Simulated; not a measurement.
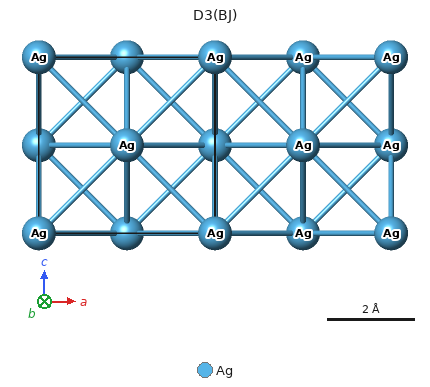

A crystal of Ag (set up in Fm-3m), relaxed (cell and atoms) with several dispersion corrections. The picture shows the result with D3(BJ). A ball-and-stick model of the conventional cell (4 times the calculation's cell), repeated 2 × 1 × 1 with one cell outlined, seen along the b axis. Lengths and directions refer to the drawn axes.

Computed with an electronic-structure code: PBE, built-in PAW. (plane-wave cutoff 420 eV; k-point mesh 11 × 11 × 11; occupations fermi-dirac; smearing width 0.05 eV; no spin polarisation; cell and atoms relaxed; force threshold 0.01 eV/Å)

| dispersion correction | volume (Å³/atom) | a (Å) |
| --- | --- | --- |
| D3(BJ) | 16.848 | 4.069 |
| D4 | 16.962 | 4.079 |
| none | ? | ? |
| D3(BJ)-ATM | 17.031 | 4.084 |

Q: Estimate the missing row from the others, and compare with the calculation.

A: With none the volume is the largest of the series, above D3(BJ)-ATM (17.031). The calculation gives 17.799 Å³/atom (a = 4.145 Å). In order of volume: D3(BJ) < D4 < D3(BJ)-ATM < none; the spread is 5.6 %.

Whether another phase lies lower wasn't checked.

Time and hardware: 4 timed runs behind this took 3.8 to 4.8 s of wall time each, on 2 threads of Arm Neoverse N1. For example: PBE+D4 cell relaxation, 4 s; PBE+D3(BJ) cell relaxation, 4.7 s; PBE cell relaxation, 4.8 s. The times give a sense of scale, and aren't a controlled comparison. The hosts were shared, so the times are rough. The program was a development build.
